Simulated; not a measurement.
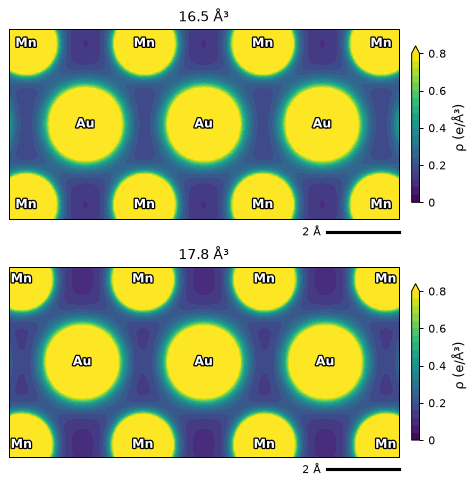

MnAu. The valence charge density (pseudo) of cells scaled evenly to different volumes (given per atom above each panel), on the (11̄0) plane of each (indices in the axes of the cell below), at one length scale and on one colour scale.

A structure from a database of computed crystals, not necessarily the ambient phase; spin-polarised.

The calculation used Kohn-Sham DFT of a periodic cell, r2SCAN, built-in PAW.

Core electrons are frozen (PAW), and the valence fields are smoothed inside the atomic spheres.

The largest cell:

```
Au Mn
1.0
     3.25126    0.00000    0.00000
     0.00000    3.25126    0.00000
     0.00000    0.00000    3.37478
Au Mn
1 1
Direct
  0.00000 0.00000 0.00000
  0.50000 0.50000 0.50000
```

| volume (Å³/atom) | Mn–Au contact in the plane (Å) | ρ at its midpoint (e/Å³) | pressure (GPa) | largest moment (μB) | 
| --- | --- | --- | --- | --- |
| 16.49 | 2.778 | 0.283 | 0.7 | 4.19 | 
| 17.16 | 2.815 | ? | ? | ? | 
| 17.84 | 2.852 | 0.249 | −7.4 | 4.31 | 

Estimate the missing row, and compare with the calculation.

Answer. Over the known rows ln ρ falls by 1.73 per Å of Mn–Au distance (the line through the two), which gives 0.265 e/Å³ at 2.815 Å; the calculation gives 0.265 e/Å³. For the pressure, a straight line in volume between the neighbouring rows gives −3.3 GPa; the calculation gives −3.9, lower because pressure rises ever faster on compression. For the largest moment, a straight line in volume between the neighbouring rows gives 4.25 μB; the calculation gives 4.25.

Run times: 3 timed runs behind this (r2SCAN single point; inputs of 2 atoms) needed 29 to 36 s of wall time each, on 2 threads of Intel Xeon at 2.5 GHz (Skylake/Cascade Lake). Launch command: `dft run input.yaml --threads 2 --pin off --max-ram 5632MiB --backend cpu --events-out ev --progress --plain --runs-dir out`. The hosts were shared, and the program was a development build.
